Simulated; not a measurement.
## Energy of SiO2 along a strain of the cell

System: SiO2 (P2₁/c, 6 atoms in the cell).
Method: DFT r2SCAN, scalar-relativistic, plane waves, PAW, no spin polarisation.

The 8 runs differ only in the geometry, by a strain of the cell at fixed fractional positions. Against run 5, the strain is εxx = −0.02 η, εxz = η and εzz = −0.02 η. The structure derives from a Materials Project entry.

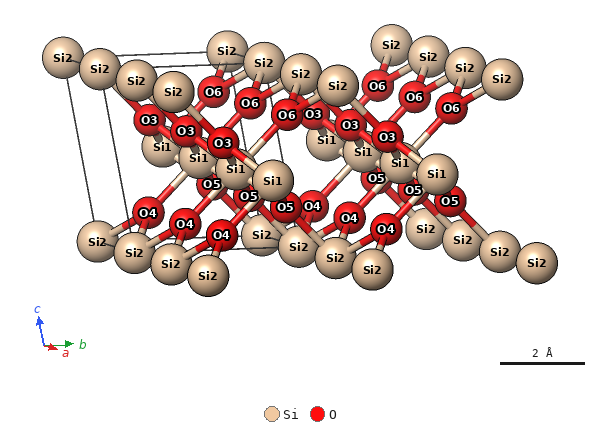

Figure 1. The structure of run 5 (ball-and-stick view of the cell of the calculation, set on other vectors, repeated 3 × 2 × 1, seen slightly off an axis; atoms are numbered from 1 in the order of the input). An atom can appear more than once, as a periodic image.

### Input of run 5
```yaml
crystal:
  lattice:
    - [4.1854060871, 0.0, 0.0784763641]
    - [0.0, 4.1854060871, 0.0]
    - [0.0500389685, 0.0, 2.6687449852]
  atoms:
    - { symbol: Si, position: [0.5, 0.5, 0.5] }
    - { symbol: Si, position: [0.0, 0.0, 0.0] }
    - { symbol: O, position: [0.6938852015, 0.6938852015, 0.0] }
    - { symbol: O, position: [0.1938852015, 0.8061147985, 0.5] }
    - { symbol: O, position: [0.3061147985, 0.3061147985, 0.0] }
    - { symbol: O, position: [0.8061147985, 0.1938852015, 0.5] }
basis:
  ecutwfc: 500
kpoints:
  mp_grid: { grid: [6, 6, 8] }
hamiltonian:
  xc: r2scan
scf:
  occupations: { method: gaussian, width: 0.05 }
output:
  forces: true
  stress: true
  eigenvalues: true
```

Command:
```bash
dft run input.yaml --threads 1 --pin off --max-ram 2560MiB --backend cpu --events-out ev --progress --plain --runs-dir out
```

Run 3 differs from it as follows:
```diff
-    - [4.1854060871, 0.0, 0.0784763641]
+    - [4.1854060871, 0.0, 0.026158788]
-    - [0.0500389685, 0.0, 2.6687449852]
+    - [0.0166796562, 0.0, 2.6687449852]
```

### Results, with one run withheld

```csv
run,strain parameter η (%),"free energy per atom, from the lowest run given (meV)",pressure (GPa),gap on the mesh (eV)
1,−6.8774,60.01,3.64,6.32
2,−4.3765,11.93,0.90,6.46
3,−1.2504,?,?,?
4,−0.6252,0.00,0.22,6.50
5,0.0000,4.97,0.50,6.48
6,1.2504,20.91,1.41,6.44
7,1.8757,31.90,2.04,6.40
8,2.5009,44.92,2.78,6.37
```

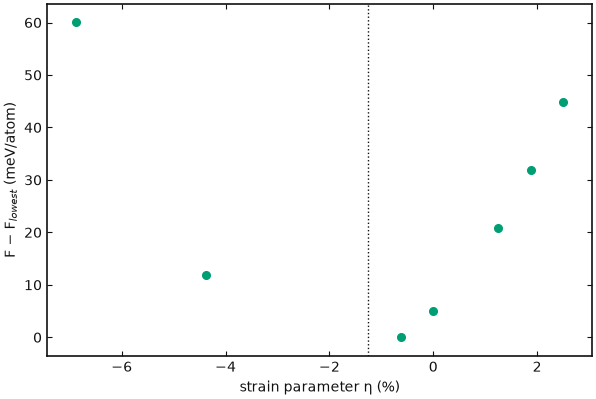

Figure 2. Free energy per atom of the runs given; the dotted line marks run 3.

What should run 3 give?

A cubic polynomial in the coordinate, fitted to the 7 runs given, misses them by at most 0.03 meV per atom. With x = η + 0.8932, it reads F = −1.5641 + 5.0301 x + 2.5539 x² − 0.00099842 x³ (meV per atom). At run 3 it gives −3.03 meV per atom, and the run itself gives −2.98. The fit has its minimum at η = −1.8774 %. The gap on the mesh lies between 6.32 eV (run 1) and 6.51 eV (run 3); run 3 has 6.51 eV. These are gaps of this functional on this mesh, which can miss the band edges; they aren't the measured gap.

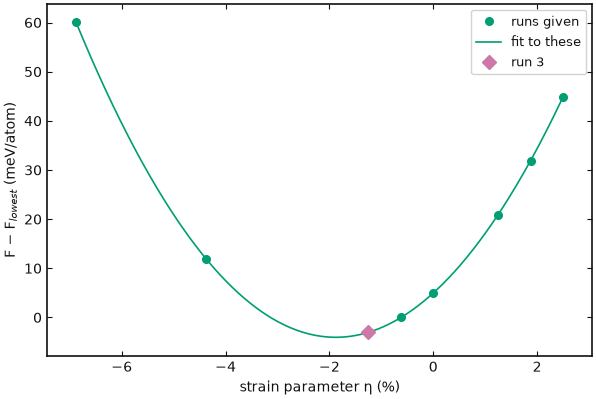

Figure 3. The fit and the withheld run.

### Output, shortened to warnings, some set-up lines, iterations and results (run 3)
```
Basis set: ecut = 500 eV, 1175 PW (Γ), exchange–correlation on 128×128×80 points (64 copies of the dense FFT grid, shifted against one another)
Symmetry: 4 space group operations
k-points: 104 of 288
Initial density: superposition of atomic densities (neutral atoms: chi_scale 0, normalization atom), corrected by the library's trained network
[...]
SCF iter   1: F=—  HF=-3559.033738 eV  |F-HF|=—  |Δ(HF+E_count)|=         —  Δρ=1.17e-2  dr2=5.86e-2  dr2_τ=5.23e-1  ethr=1.77e-3  ⟨swp⟩=6.1  Hψ=12664  notcnv=0  defer=5
SCF iter   2: F=—  HF=-3559.330175 eV  |F-HF|=—  |Δ(HF+E_count)|=   2.96e-1  Δρ=6.40e-3  dr2=7.25e-3  dr2_τ=1.53e-3  ethr=1.83e-4  ⟨swp⟩=3.0  Hψ=5597  notcnv=0  defer=178
SCF iter   3: F=—  HF=-3559.331010 eV  |F-HF|=—  |Δ(HF+E_count)|=   8.34e-4  Δρ=1.91e-3  dr2=6.46e-4  dr2_τ=1.10e-4  ethr=2.26e-5  ⟨swp⟩=3.0  Hψ=3722  notcnv=0  defer=74
SCF iter   4: F=—  HF=-3559.331064 eV  |F-HF|=—  |Δ(HF+E_count)|=   5.38e-5  Δρ=2.14e-4  dr2=1.16e-5  dr2_τ=1.40e-6  ethr=2.02e-6  ⟨swp⟩=2.6  Hψ=3771  notcnv=0  defer=74
SCF iter   5: F=—  HF=-3559.331064 eV  |F-HF|=—  |Δ(HF+E_count)|=   6.26e-8  Δρ=8.14e-5  dr2=2.56e-6  dr2_τ=1.35e-7  ethr=3.62e-8  ⟨swp⟩=2.0  Hψ=3603  notcnv=0  defer=74
SCF iter   6: F=—  HF=-3559.331064 eV  |F-HF|=—  |Δ(HF+E_count)|=   2.58e-8  Δρ=2.17e-5  dr2=1.71e-7  dr2_τ=4.70e-9  ethr=8.01e-9  ⟨swp⟩=2.7  Hψ=3955  notcnv=0  defer=74
SCF iter   7: F=-3559.331064 eV  HF=-3559.331064 eV  |F-HF|=1.87e-10  |Δ(HF+E_count)|=   3.29e-9  Δρ=1.51e-6  dr2=7.01e-10  dr2_τ=5.78e-11  ethr=3.13e-10  ⟨swp⟩=9.0  Hψ=10162 …
SCF 1 converged in 7 iterations: F = -3559.331064 eV  dr2 = 7.01e-10
SCF converged after 7 iterations
Free energy (F): -3559.331064 eV
Harris-Foulkes:  -3559.331064 eV  (|F-HF|=1.87e-10)
Internal energy: -3559.331064 eV  (E = F + TS)
E sigma→0 (E₀):  -3559.331064 eV
Fermi energy:    13.372123 eV
--- Per-component energies (eV) ---
  E_band       = 42.566970
  E_kinetic    = 820.135309
  E_local      = -1224.724838  (includes V_loc(G=0)·N_el)
  E_nonlocal   = 231.731150
  E_hartree    = 437.828438
  E_xc         = -404.029001
  E_vxc        = -533.689712  (∫ρ·V_xc dr)
  E_paw        = -1683.070260  (= ΣΔE_a)
  E_vpaw       = -158.450128  (= ΣTr[D̂ρ^β])
  E_aug_tail   = 0.004535  (compensation charges beyond the density's cutoff)
  E_vtau       = 31.904620  (kinetic-family band-sum trace: ∫τ·v_τ [+ j·A + Jᵃ·Aᵃ] dr)
  E_ewald      = -1736.925767
  E_core_change = -0.280630  (= ΣΔE_core)
  E_smearing   = -0.000000  (= −TS)
  E_closure    = -0.000000  (closes the sum)
  Σ components = -3559.331064   (vs F -3559.331064, Δ=0.00e0)
--- Forces (eV/Å), atoms counted from 1 ---
  atom   1  Si     0.00000000     0.00000000     0.00000000
  atom   2  Si     0.00000000     0.00000000     0.00000000
  atom   3  O      0.00372192     0.00233980    -0.03092404
  atom   4  O      0.00372192    -0.00233980    -0.03092404
  atom   5  O     -0.00372192    -0.00233980     0.03092404
  atom   6  O     -0.00372192     0.00233980     0.03092404
  max |Σ_I F_I| component: 3.47e-18 eV/Å
--- Stress (GPa, compression-positive) ---
        0.057845       0.000000      -3.263885
        0.000000       0.014570       0.000000
       -3.263885       0.000000       0.066839
  P = ⅓ Tr σ = 0.0464 GPa (0.464 kbar)
```

Time and hardware: 8 timed runs behind this (r2SCAN single point; inputs of 6 atoms) took 6.4 to 6.8 s of wall time each (median 6.6 s), on one thread of Intel Xeon 6975P-C (Granite Rapids). The hosts were shared, and the program was a development build.
